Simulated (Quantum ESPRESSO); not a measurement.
# TaN: single-point calculation (part 3 of 3)

TaN (2 atoms in the cell); Kohn-Sham DFT of a periodic cell, PBE, DFT+U, GBRV 1.5 PBE, spin-polarised (Quantum ESPRESSO 7.5); cutoff 761.92 eV, 6×6×5 k-mesh, Gaussian smearing of 0.05 eV, collinear spins. The structure derives from an entry of the Crystallography Open Database.

Geometry of the input (Å; fractional positions):
```
2.9380  0.0000  0.0000
-1.4690  2.5444  0.0000
0.0000  0.0000  2.8830
Ta 0.3333  0.6667  0.5000
N  0.0000  0.0000  0.0000
```

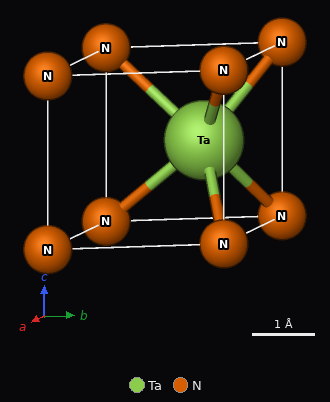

Figure 1. The structure (ball-and-stick view of the cell of the calculation, seen slightly off an axis). An atom can appear more than once, as a periodic image.

Output, continued:
```
     negative rho (up, down):  5.002E-02 5.003E-02

     total energy              =    -161.86206615 Ry
     estimated scf accuracy    <       0.00051202 Ry

     total magnetization       =     0.02 Bohr mag/cell
     absolute magnetization    =     0.05 Bohr mag/cell

     iteration # 39     ecut=    56.00 Ry     beta= 0.70
     Davidson diagonalization with overlap
     ethr =  2.13E-06,  avg # of iterations =  1.0

     negative rho (up, down):  4.992E-02 4.994E-02

     total energy              =    -161.86176838 Ry
     estimated scf accuracy    <       0.00067323 Ry

     total magnetization       =     0.01 Bohr mag/cell
     absolute magnetization    =     0.05 Bohr mag/cell

     iteration # 40     ecut=    56.00 Ry     beta= 0.70
     Davidson diagonalization with overlap
     ethr =  2.13E-06,  avg # of iterations =  1.0

     negative rho (up, down):  4.994E-02 4.996E-02

     total energy              =    -161.86158134 Ry
     estimated scf accuracy    <       0.00105151 Ry

     total magnetization       =     0.00 Bohr mag/cell
     absolute magnetization    =     0.06 Bohr mag/cell

     iteration # 41     ecut=    56.00 Ry     beta= 0.70
     Davidson diagonalization with overlap
     ethr =  2.13E-06,  avg # of iterations =  1.0

     negative rho (up, down):  4.992E-02 4.994E-02

     total energy              =    -161.86035236 Ry
     estimated scf accuracy    <       0.00118466 Ry

     total magnetization       =     0.00 Bohr mag/cell
     absolute magnetization    =     0.06 Bohr mag/cell

     iteration # 42     ecut=    56.00 Ry     beta= 0.70
     Davidson diagonalization with overlap
     ethr =  2.13E-06,  avg # of iterations =  1.1

     negative rho (up, down):  4.994E-02 4.989E-02

     total energy              =    -161.86170127 Ry
     estimated scf accuracy    <       0.00233560 Ry

     total magnetization       =     0.00 Bohr mag/cell
     absolute magnetization    =     0.08 Bohr mag/cell

     iteration # 43     ecut=    56.00 Ry     beta= 0.70
     Davidson diagonalization with overlap
     ethr =  2.13E-06,  avg # of iterations =  2.0

     negative rho (up, down):  4.989E-02 4.984E-02

     total energy              =    -161.86213368 Ry
     estimated scf accuracy    <       0.00053534 Ry

     total magnetization       =     0.00 Bohr mag/cell
     absolute magnetization    =     0.05 Bohr mag/cell

     iteration # 44     ecut=    56.00 Ry     beta= 0.70
     Davidson diagonalization with overlap
     ethr =  2.13E-06,  avg # of iterations =  1.0

     negative rho (up, down):  4.984E-02 4.980E-02

     total energy              =    -161.86241274 Ry
     estimated scf accuracy    <       0.00052116 Ry

     total magnetization       =     0.00 Bohr mag/cell
     absolute magnetization    =     0.06 Bohr mag/cell

     iteration # 45     ecut=    56.00 Ry     beta= 0.70
     Davidson diagonalization with overlap
     ethr =  2.13E-06,  avg # of iterations =  1.0

     negative rho (up, down):  4.987E-02 4.987E-02

     total energy              =    -161.86262088 Ry
     estimated scf accuracy    <       0.00031153 Ry

     total magnetization       =     0.00 Bohr mag/cell
     absolute magnetization    =     0.05 Bohr mag/cell

     iteration # 46     ecut=    56.00 Ry     beta= 0.70
     Davidson diagonalization with overlap
     ethr =  1.73E-06,  avg # of iterations =  1.0

     negative rho (up, down):  4.985E-02 4.985E-02

     total energy              =    -161.86274072 Ry
     estimated scf accuracy    <       0.00017404 Ry

     total magnetization       =     0.00 Bohr mag/cell
     absolute magnetization    =     0.04 Bohr mag/cell

     iteration # 47     ecut=    56.00 Ry     beta= 0.70
     Davidson diagonalization with overlap
     ethr =  9.67E-07,  avg # of iterations =  1.0

     negative rho (up, down):  4.982E-02 4.983E-02

     total energy              =    -161.86281773 Ry
     estimated scf accuracy    <       0.00008048 Ry

     total magnetization       =     0.01 Bohr mag/cell
     absolute magnetization    =     0.04 Bohr mag/cell

     iteration # 48     ecut=    56.00 Ry     beta= 0.70
     Davidson diagonalization with overlap
     ethr =  4.47E-07,  avg # of iterations =  1.0

     negative rho (up, down):  4.981E-02 4.983E-02

     total energy              =    -161.86285702 Ry
     estimated scf accuracy    <       0.00004202 Ry

     total magnetization       =     0.01 Bohr mag/cell
     absolute magnetization    =     0.03 Bohr mag/cell

     iteration # 49     ecut=    56.00 Ry     beta= 0.70
     Davidson diagonalization with overlap
     ethr =  2.33E-07,  avg # of iterations =  1.0

     negative rho (up, down):  4.981E-02 4.982E-02

     total energy              =    -161.86287241 Ry
     estimated scf accuracy    <       0.00002889 Ry

     total magnetization       =     0.02 Bohr mag/cell
     absolute magnetization    =     0.03 Bohr mag/cell

     iteration # 50     ecut=    56.00 Ry     beta= 0.70
     Davidson diagonalization with overlap
     ethr =  1.60E-07,  avg # of iterations =  1.0

     negative rho (up, down):  4.982E-02 4.983E-02

     total energy              =    -161.86286447 Ry
     estimated scf accuracy    <       0.00002807 Ry

     total magnetization       =     0.02 Bohr mag/cell
     absolute magnetization    =     0.03 Bohr mag/cell

     iteration # 51     ecut=    56.00 Ry     beta= 0.70
     Davidson diagonalization with overlap
     ethr =  1.56E-07,  avg # of iterations =  1.0

     negative rho (up, down):  4.982E-02 4.983E-02

     total energy              =    -161.86286424 Ry
     estimated scf accuracy    <       0.00003094 Ry

     total magnetization       =     0.02 Bohr mag/cell
     absolute magnetization    =     0.03 Bohr mag/cell

     iteration # 52     ecut=    56.00 Ry     beta= 0.70
     Davidson diagonalization with overlap
     ethr =  1.56E-07,  avg # of iterations =  1.0

     negative rho (up, down):  4.982E-02 4.982E-02

     total energy              =    -161.86287212 Ry
     estimated scf accuracy    <       0.00003211 Ry

     total magnetization       =     0.02 Bohr mag/cell
     absolute magnetization    =     0.03 Bohr mag/cell

     iteration # 53     ecut=    56.00 Ry     beta= 0.70
     Davidson diagonalization with overlap
     ethr =  1.56E-07,  avg # of iterations =  1.0

     negative rho (up, down):  4.982E-02 4.982E-02

     total energy              =    -161.86288632 Ry
     estimated scf accuracy    <       0.00002555 Ry

     total magnetization       =     0.02 Bohr mag/cell
     absolute magnetization    =     0.03 Bohr mag/cell

     iteration # 54     ecut=    56.00 Ry     beta= 0.70
     Davidson diagonalization with overlap
     ethr =  1.42E-07,  avg # of iterations =  1.0

     negative rho (up, down):  4.981E-02 4.982E-02

     total energy              =    -161.86288891 Ry
     estimated scf accuracy    <       0.00001665 Ry

     total magnetization       =     0.02 Bohr mag/cell
     absolute magnetization    =     0.03 Bohr mag/cell

     iteration # 55     ecut=    56.00 Ry     beta= 0.70
     Davidson diagonalization with overlap
     ethr =  9.25E-08,  avg # of iterations =  2.0

     negative rho (up, down):  4.981E-02 4.982E-02

     total energy              =    -161.86291622 Ry
     estimated scf accuracy    <       0.00000091 Ry

     total magnetization       =     0.01 Bohr mag/cell
     absolute magnetization    =     0.02 Bohr mag/cell

     iteration # 56     ecut=    56.00 Ry     beta= 0.70
     Davidson diagonalization with overlap
     ethr =  5.03E-09,  avg # of iterations =  2.0

     negative rho (up, down):  4.982E-02 4.982E-02

     Magnetic moment per site  (integrated on atomic sphere of radius R)
     atom   1 (R=0.313)  charge=  8.8833  magn=  0.0060
     atom   2 (R=0.313)  charge=  5.0212  magn= -0.0004

     End of self-consistent calculation

     =================== HUBBARD OCCUPATIONS ===================
     ------------------------ ATOM    1 ------------------------
     Tr[ns(  1)] (up, down, total) =   1.78875  1.77689  3.56564
     Atomic magnetic moment for atom   1 =   0.01186
     SPIN  1
     eigenvalues:
       0.258  0.258  0.399  0.400  0.473
     eigenvectors (columns):
      -0.000 -0.000 -0.001 -0.001  1.000
       0.863  0.505 -0.000 -0.000  0.000
      -0.505  0.863  0.000 -0.000 -0.000
       0.000  0.000  0.494  0.869  0.001
      -0.000  0.000 -0.869  0.494 -0.000
     occupation matrix ns (before diag.):
       0.473  0.000 -0.000  0.000 -0.000
       0.000  0.258  0.000 -0.000  0.000
      -0.000  0.000  0.258 -0.000 -0.000
       0.000 -0.000 -0.000  0.400  0.001
      -0.000  0.000 -0.000  0.001  0.399
     SPIN  2
     eigenvalues:
       0.258  0.258  0.392  0.395  0.474
     eigenvectors (columns):
       0.000 -0.000  0.001 -0.002  1.000
       0.396 -0.918 -0.000 -0.000 -0.000
       0.918  0.396  0.000  0.000 -0.000
      -0.000  0.000  0.919 -0.394 -0.002
      -0.000 -0.000  0.394  0.919  0.001
     occupation matrix ns (before diag.):
       0.474 -0.000 -0.000 -0.000  0.000
      -0.000  0.258 -0.000  0.000 -0.000
      -0.000 -0.000  0.258 -0.000  0.000
      -0.000  0.000 -0.000  0.392 -0.001
       0.000 -0.000  0.000 -0.001  0.395

     Number of occupied Hubbard levels =    3.5656

     Number of k-points >= 100: set verbosity='high' to print the bands.

     the Fermi energy is    20.6424 ev

!    total energy              =    -161.86292277 Ry
     estimated scf accuracy    <       0.00000024 Ry
     smearing contrib. (-TS)   =      -0.00005168 Ry
     internal energy E=F+TS    =    -161.86287108 Ry

     The total energy is F=E-TS. E is the sum of the following terms:
     one-electron contribution =      -6.41707426 Ry
     hartree contribution      =      15.05459316 Ry
     xc contribution           =     -47.78861139 Ry
     ewald contribution        =    -123.03836895 Ry
     Hubbard energy            =       0.32659036 Ry

     total magnetization       =     0.01 Bohr mag/cell
     absolute magnetization    =     0.01 Bohr mag/cell

     convergence has been achieved in  56 iterations

     negative rho (up, down):  4.982E-02 4.982E-02

     Forces acting on atoms (cartesian axes, Ry/au):

     atom    1 type  1   force =    -0.00003084    0.00004184    0.00000085
     atom    2 type  2   force =     0.00003084   -0.00004184   -0.00000085

     Total force =     0.000074     Total SCF correction =     0.000031
     SCF correction compared to forces is large: reduce conv_thr to get better values

=------------------------------------------------------------------------------=
   JOB DONE.
=------------------------------------------------------------------------------=
```

File start.out:
```
[... set-up as in the main run ...]
     Self-consistent Calculation

     iteration #  1     ecut=    56.00 Ry     beta= 0.70
     Davidson diagonalization with overlap
     ethr =  1.00E-02,  avg # of iterations =  3.7

     =================== HUBBARD OCCUPATIONS ===================
     ------------------------ ATOM    1 ------------------------
     Tr[ns(  1)] (up, down, total) =   1.89349  1.13785  3.03134
     Atomic magnetic moment for atom   1 =   0.75564
     SPIN  1
     eigenvalues:
       0.255  0.255  0.460  0.460  0.463
     eigenvectors (columns):
       0.000  0.000 -0.000 -0.000  1.000
      -0.548 -0.837  0.000  0.000  0.000
      -0.837  0.548  0.000  0.000  0.000
      -0.000 -0.000 -0.975 -0.220 -0.000
       0.000  0.000 -0.220  0.975  0.000
     occupation matrix ns (before diag.):
       0.463  0.000  0.000 -0.000  0.000
       0.000  0.255 -0.000 -0.000  0.000
       0.000 -0.000  0.255 -0.000 -0.000
      -0.000 -0.000 -0.000  0.460 -0.000
       0.000  0.000 -0.000 -0.000  0.460
     SPIN  2
     eigenvalues:
       0.164  0.164  0.236  0.236  0.338
     eigenvectors (columns):
       0.000 -0.000 -0.000  0.000  1.000
      -0.701  0.713 -0.000 -0.000  0.000
      -0.713 -0.701 -0.000 -0.000 -0.000
       0.000  0.000 -0.677  0.736 -0.000
       0.000  0.000 -0.736 -0.677 -0.000
     occupation matrix ns (before diag.):
       0.338  0.000 -0.000 -0.000 -0.000
       0.000  0.164 -0.000 -0.000  0.000
      -0.000 -0.000  0.164  0.000  0.000
      -0.000 -0.000  0.000  0.236 -0.000
      -0.000  0.000  0.000 -0.000  0.236

     Number of occupied Hubbard levels =    3.0313

     negative rho (up, down):  4.991E-02 4.848E-02

     Magnetic moment per site  (integrated on atomic sphere of radius R)
     atom   1 (R=0.313)  charge=  8.5831  magn=  0.3730
     atom   2 (R=0.313)  charge=  5.6452  magn= -0.1334

[... levels at each k point ...]
     the Fermi energy is    21.3702 ev

!    total energy              =    -161.51375985 Ry
     estimated scf accuracy    <       0.53150994 Ry
     smearing contrib. (-TS)   =      -0.00005544 Ry
     internal energy E=F+TS    =    -161.51370441 Ry

     The total energy is F=E-TS. E is the sum of the following terms:
     one-electron contribution =      -6.20483656 Ry
     hartree contribution      =      15.43140656 Ry
     xc contribution           =     -47.99357312 Ry
     ewald contribution        =    -123.03836895 Ry
     Hubbard energy            =       0.29166766 Ry

     total magnetization       =     0.60 Bohr mag/cell
     absolute magnetization    =     0.89 Bohr mag/cell

     convergence has been achieved in   1 iterations

=------------------------------------------------------------------------------=
   JOB DONE.
=------------------------------------------------------------------------------=
```

File occup.txt:
```
 0.2535 -0.0338 -0.2693 -0.1658 -0.2968
-0.0338  0.0175 -0.0284 -0.0224  0.1212
-0.2693 -0.0284  0.6052  0.3969 -0.0902
-0.1658 -0.0224  0.3969  0.2611 -0.0863
-0.2968  0.1212 -0.0902 -0.0863  0.8628
 0.0000  0.0000  0.0000  0.0000  0.0000
 0.0000  0.0000  0.0000  0.0000  0.0000
 0.0000  0.0000  0.0000  0.0000  0.0000
 0.0000  0.0000  0.0000  0.0000  0.0000
 0.0000  0.0000  0.0000  0.0000  0.0000
 0.0000  0.0000  0.0000  0.0000  0.0000
 0.0000  0.0000  0.0000  0.0000  0.0000
 0.0000  0.0000  0.0000  0.0000  0.0000
 0.0000  0.0000  0.0000  0.0000  0.0000
 0.0000  0.0000  0.0000  0.0000  0.0000
 0.0000  0.0000  0.0000  0.0000  0.0000
 0.0000  0.0000  0.0000  0.0000  0.0000
 0.0000  0.0000  0.0000  0.0000  0.0000
 0.0000  0.0000  0.0000  0.0000  0.0000
 0.0000  0.0000  0.0000  0.0000  0.0000
```

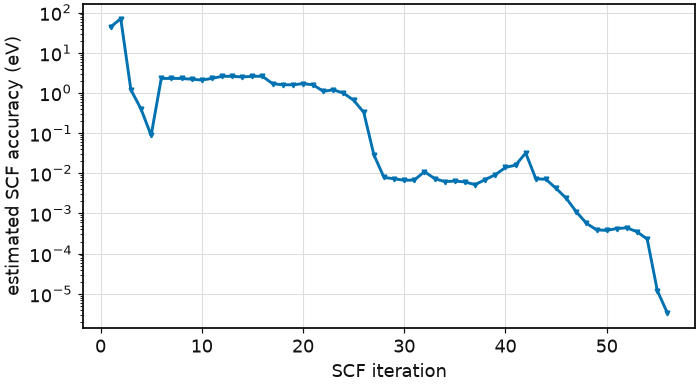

Figure 2. Convergence of the self-consistent field: estimated SCF accuracy against the iteration. The field takes 56 iterations in all.

The PBE+U single point behind this (2 atoms in its input) took 2 min (wall time) on 2 MPI ranks of Arm Neoverse V2. The host was shared, so the time is rough.
